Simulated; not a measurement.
System: TaNi₂, space group I4/mmm (No. 139).

Starting cell:
```xyz
6
Lattice="3.1357 0.0000 0.0000 0.0000 3.1357 0.0000 0.0000 0.0000 7.7932" Properties=species:S:1:pos:R:3 pbc="T T T"
Ta    0.0000    0.0000    0.0000
Ta    1.5679    1.5679    3.8966
Ni    0.0000    0.0000    2.5984
Ni    1.5679    1.5679    1.2982
Ni    1.5679    1.5679    6.4950
Ni    0.0000    0.0000    5.1948
```

How it was computed, with an electronic-structure code: energy, stress and cell of a relaxed crystal along a series of strains, atoms and what the cell freedom names relaxed within the symmetry; stress is positive in compression; plane waves with PAW datasets, Γ-centred k mesh; energies extrapolated to zero smearing. Level: PBEsol, no spin polarisation.

- wave cutoff: 420 eV
- k mesh: 12×12×6
- occupations: Gaussian
- smearing width: 0.1 eV
- strain kind: stretch along c with a and b held
- cell freedom: cell held, only c stretched

What does the calculation give for the energy change and stress zz against strain? The strain takes the values −6, −4, −2, 0, 2, 4, 6 %.

The energy rises on both sides of the starting structure, which is therefore the lowest of these points. The energy change is 72.82 meV/atom at strain −6 % and 50.94 meV/atom at 6 %; the lowest computed point is at strain 0 % (0.00 meV/atom), in a single well. The stress zz falls from 33.15 GPa at strain −6 % to −19.37 GPa at 6 %, and changes sign near 0 %. The solid is metallic at every point.

| strain (%) | energy change (meV/atom) | stress zz (GPa) |
| --- | --- | --- |
| −6 | 72.82 | 33.15 |
| −4 | 30.56 | 20.26 |
| −2 | 7.24 | 9.32 |
| 0 | 0.00 | 0.04 |
| 2 | 6.40 | −7.75 |
| 4 | 24.06 | −14.15 |
| 6 | 50.94 | −19.37 |

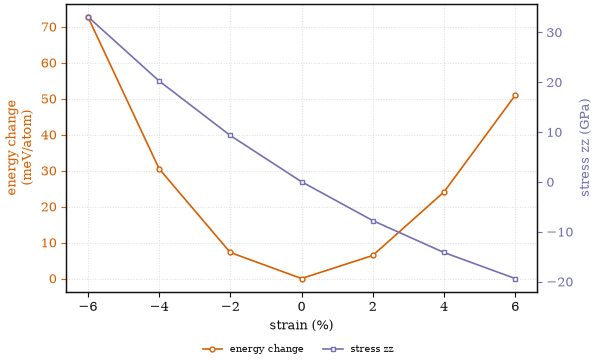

Limits of the calculation: no spin polarisation, a magnetic state may lie lower.

Wall time of the runs with 6 atoms in the input: PBEsol single point, 29 s; PBEsol relaxation (6 runs), 57 to 98 s each. They ran on one thread (processor not recorded). Each time covers all that its run computed. The program was a development build.
